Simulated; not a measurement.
A series of calculations on MnSn₂

Part 1: Relaxation

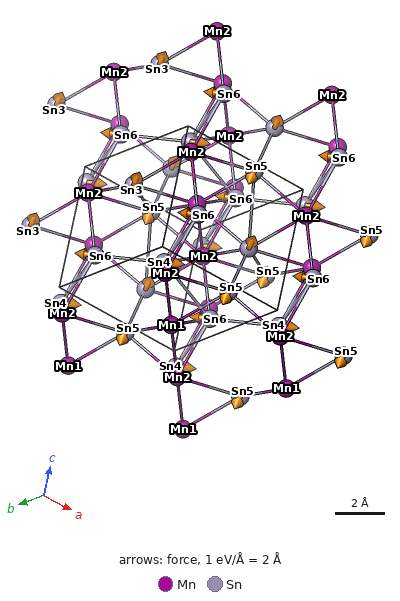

Starting geometry of solid MnSn₂ (set up in I4/mcm) with the computed forces as orange arrows. A ball-and-stick model of the cell of the calculation, repeated 2 × 2 × 2 with one cell outlined, seen from a free direction.

Case: the database's cell, atoms relaxed.

Level of theory: DFT PBE, scalar-relativistic, plane waves, PAW.

The input:
```yaml
crystal:
  lattice:
    - [-3.323, 3.323, 2.7125]
    - [3.323, -3.323, 2.7125]
    - [3.323, 3.323, -2.7125]
  atoms:
    - { symbol: Mn, position: [0.75, 0.75, 0.0], spin: 2.73 }
    - { symbol: Mn, position: [0.25, 0.25, 0.0], spin: 2.73 }
    - { symbol: Sn, position: [0.159, 0.659, 0.818] }
    - { symbol: Sn, position: [0.659, 0.841, 0.5] }
    - { symbol: Sn, position: [0.841, 0.341, 0.182] }
    - { symbol: Sn, position: [0.341, 0.159, 0.5] }
basis:
  ecutwfc: 420
kpoints:
  mp_grid: { grid: [8, 8, 8] }
hamiltonian:
  xc: pbe
scf:
  occupations: { method: gaussian, width: 0.1 }
output:
  forces: true
  stress: true
  eigenvalues: true
  populations: true
magnetization:
  spin_polarized: true
relax:
  adjacent_minimum: "off"
  f_tol: 0.01
  max_steps: 40
```

Run as
```bash
dft run input.yaml --threads 1 --pin off --max-ram 2560MiB --backend cpu --events-out ev --progress --plain --runs-dir out
```

Is this structure relaxed? If not, where do the atoms go?

It isn't relaxed: the largest force vector, on Sn atoms, is 0.45 eV/Å. The atoms end up moving mostly along the starting forces (cosine between the two patterns 1.00). The energy falls by 8.3 meV per atom in 1 accepted move (2 points after the start). Largest force component: 0.32 eV/Å at the start, 0.0012 eV/Å at the end. The line search rejected the trial step at point 1 of the run, counted from 0. The largest moves, 0.057 Å, are those of Sn3, Sn4, Sn5 and Sn6. Sn4 goes along [1 −1 0]. Mn stays in place. The cell doesn't change. Among the contacts that change: Sn3–Sn5 2.989 → 3.103 Å, Sn3–Sn5 (another image) 3.207 → 3.148 Å, Mn1–Sn3 2.845 → 2.828 Å. The space group stays I4/mcm (No. 140).

Part 2: Relaxation

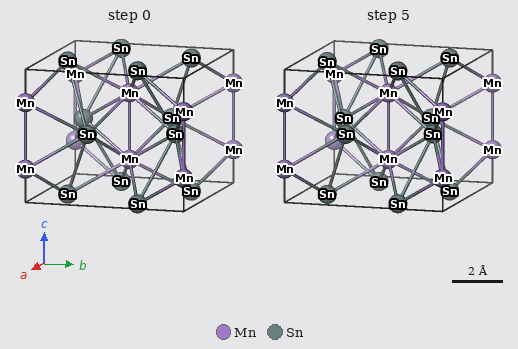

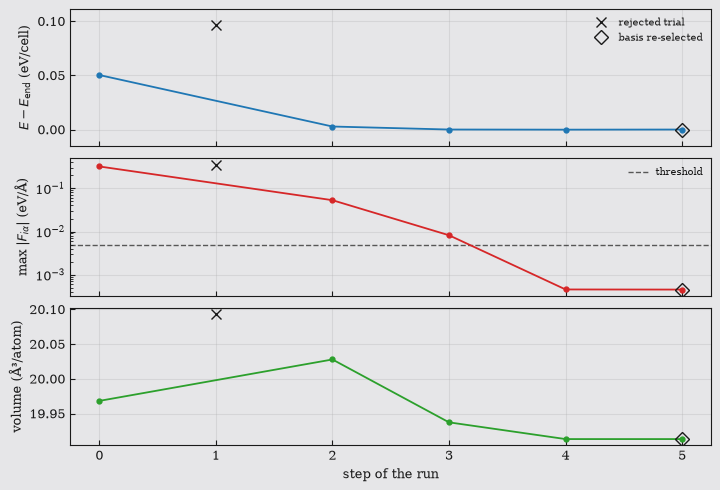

First and last geometry of a relaxation of solid MnSn₂ (set up in I4/mcm), with the history of the run. The picture is a ball-and-stick view of the conventional cell (2 times the calculation's cell), seen slightly off an axis. Lengths and directions refer to the drawn axes.

Level of theory: DFT PBE, scalar-relativistic, plane waves, PAW. (plane-wave cutoff 420 eV; k-point mesh 8 × 8 × 8; occupations gaussian; smearing width 0.1 eV; collinear spin; cell and atoms relaxed; force threshold 0.005 eV/Å; at most 80 steps)

Read the history and describe the run.

Answer. It converged. The largest moves relative to the cell, 0.056 Å, are those of Sn atoms. Mn stays in place. The volume changes by −0.3 %, with a = b 6.646 → 6.644 Å (0.0 %), c 5.425 → 5.413 Å (−0.2 %). Among the contacts that change: Sn–Sn 2.989 → 3.100 Å, Sn–Sn 3.207 → 3.143 Å, Mn–Sn 2.845 → 2.826 Å, Mn–Mn 2.712 → 2.706 Å. The space group stays I4/mcm (No. 140). After 3 accepted moves (5 points after the start) the energy has fallen by 50.3 meV per cell of the calculation. Largest force component: 0.32 eV/Å at the start, 0.00045 eV/Å at the end. Pressure: −0.49 GPa at the start and 0.00 GPa at the end. The line search rejected the trial step at point 1 of the run, counted from 0. The SCF was repeated once at an unchanged geometry on a basis and grid sized afresh for the cell, which shifted the energy by 0.1 meV per cell of the calculation at most.

Part 3: A change

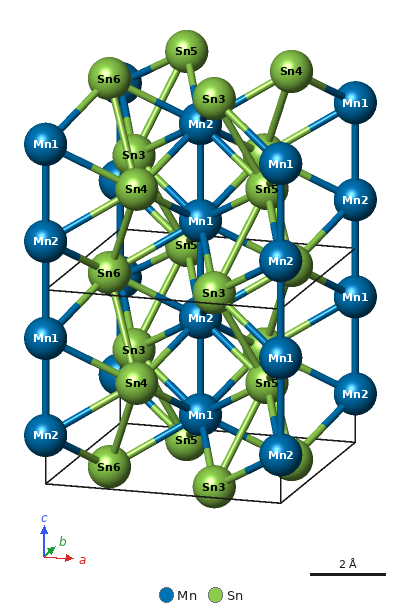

The starting point is crystalline MnSn₂ (set up in I4/mcm). The picture is a ball-and-stick view of the conventional cell (2 times the calculation's cell), repeated 1 × 1 × 2 with one cell outlined, seen slightly off an axis. Lengths and directions refer to the drawn axes.

Level of theory: DFT PBE, scalar-relativistic, plane waves, PAW. Set-up: plane-wave cutoff 420 eV; k-point mesh 8 × 8 × 8; occupations gaussian; smearing width 0.1 eV; collinear spin.

The variant: The volume is changed by −3.0 %. The cell's shape and the atoms are relaxed at that volume.

What is the effect?

The energy rises by 3.9 meV per atom. The pressure goes from 0.0 to 2.2 GPa. The absolute magnetisation per cell goes from 5.77 to 5.46 μB (net moment 4.52 and 4.27 μB). The volume changes by −3.0 %, with a = b 6.644 → 6.575 Å (−1.0 %), c 5.413 → 5.362 Å (−0.9 %). The largest moves relative to the cell, 0.006 Å, are those of Sn3, Sn4, Sn5 and Sn6. Sn6 goes along [−1 1 0]. Mn stays in place. Among the bonded contacts that change: Sn–Sn 3.100 → 3.055 Å, Mn–Sn 2.826 → 2.799 Å, Mn–Mn 2.706 → 2.681 Å, Sn–Sn 3.143 → 3.119 Å. The space group stays I4/mcm (No. 140).

Cost: 4 timed runs behind this (inputs of 6 atoms) took 2.8 to 7.1 min of wall time each, on one thread of Arm Neoverse V1 or Intel Xeon Platinum 8259CL (Skylake/Cascade Lake). For example: PBE relaxation, 2.8 min; PBE fixed-volume relaxation, 3.4 min; PBE cell relaxation, 7.1 min. This isn't a like-for-like benchmark. The hosts were shared with other jobs. The program was a development build.
